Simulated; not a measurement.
# NaCl: what the fields show

Input file:

```
crystal:
  lattice:
    - [0.0, 2.83175, 2.83175]
    - [2.83175, 0.0, 2.83175]
    - [2.83175, 2.83175, 0.0]
  atoms:
    - { symbol: Na, position: [0.0, 0.0, 0.0] }
    - { symbol: Cl, position: [0.4719080029, 0.5280919971, 0.5] }
basis:
  ecutwfc: 420
kpoints:
  mp_grid: { grid: [8, 8, 8] }
hamiltonian:
  xc: pbe
scf:
  occupations: { method: gaussian, width: 0.05 }
output:
  forces: true
  stress: true
  eigenvalues: true
  write_density: true
  write_potential: true
  elf: true
  volumetric_format: npy
```

Run with:

```sh
dft run input.yaml --threads 1 --pin off --max-ram 2560MiB --backend cpu --events-out ev --progress --plain --runs-dir out
```

Below, planes, directions and counts refer to the conventional cell (a = 4.00 Å, b = 5.66 Å, c = 4.00 Å, α = 90.00°, β = 90.00°, γ = 90.00°).

Space group Imm2; changed on purpose from its base cell (all Cl atoms moved +0.113 Å, as atom 2 along Cartesian [1 -1 0]).

Computed with an electronic-structure code, DFT PBE, scalar-relativistic, plane waves, PAW.

In a PAW calculation such maps are meaningful between the atoms, not at the nuclei.

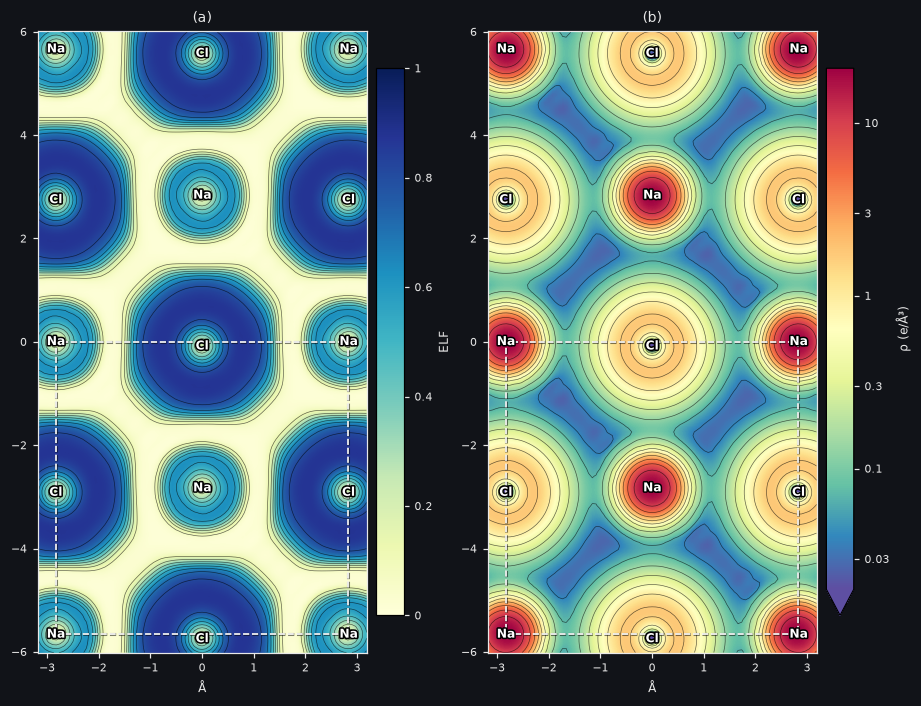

Figure 1. (a) electron localisation function; (b) valence electron density on the (101̄) plane of the conventional cell.

> Describe what can be read from this map.

The section cuts through Na and Cl sites.
Na–Cl (2.75 Å): the density is about 0.15 e/Å³ at the midpoint; the ELF peaks at about 0.85 in the valence shell of Cl, 0.8 Å from its nucleus, and falls to about 0 next to Na; a largely ionic contact.
Na–Cl (2.83 Å): the density is about 0.13 e/Å³ at the midpoint; the ELF peaks at about 0.85 in the valence shell of Cl, 0.8 Å from its nucleus, and falls to about 0 next to Na (a largely ionic contact).
Na–Cl (2.91 Å): ρ is about 0.11 e/Å³ halfway; the ELF peaks at about 0.90 in the valence shell of Cl, 0.8 Å from its nucleus, and is about 0.40 at the midpoint; an ionic contact with no shared pair.
Between the atoms the lowest density in this plane is 0.03 e/Å³.
The features right at Na lie inside the PAW spheres, where the map follows smoothed inner orbitals and isn't to be read closely.

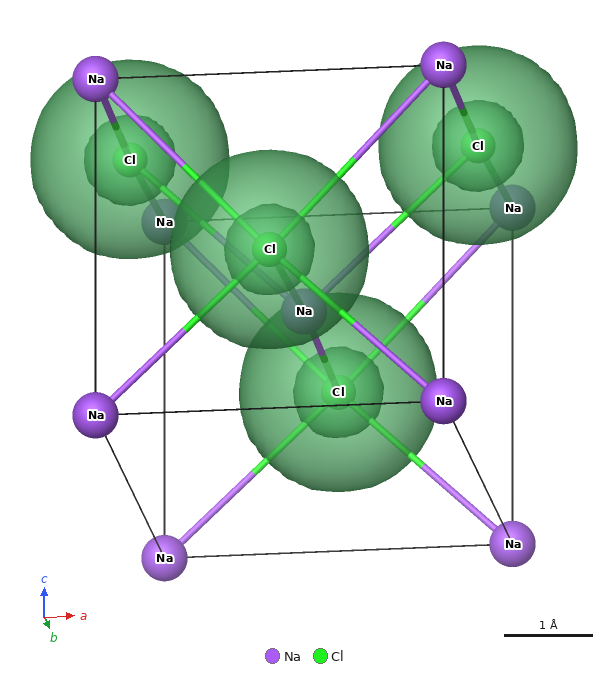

Figure 2. Isosurface of the electron localisation function at 0.8 (green), seen at an oblique angle. Only the valence region is drawn (cores and ρ < 0.01 e/Å³ removed). Sticks mark near contacts.

> What do the ELF domains correspond to?

At this value the surface marks out two regions wrapped around Cl (the valence shell of each), counted in one cell of 4 atoms. Regions shared between cells count once.

> Metal or insulator at this level of theory?

It is gapped, with a Kohn–Sham gap of 5.1 eV on the k-point mesh (the band edges may lie off the mesh, which would make the gap smaller).

The PBE single point behind this (2 atoms in its input) needed 5.1 s (wall time) on one thread of Arm Neoverse V2, with a peak memory of 0.34 GiB. The host was shared with other jobs. The program was a development build.
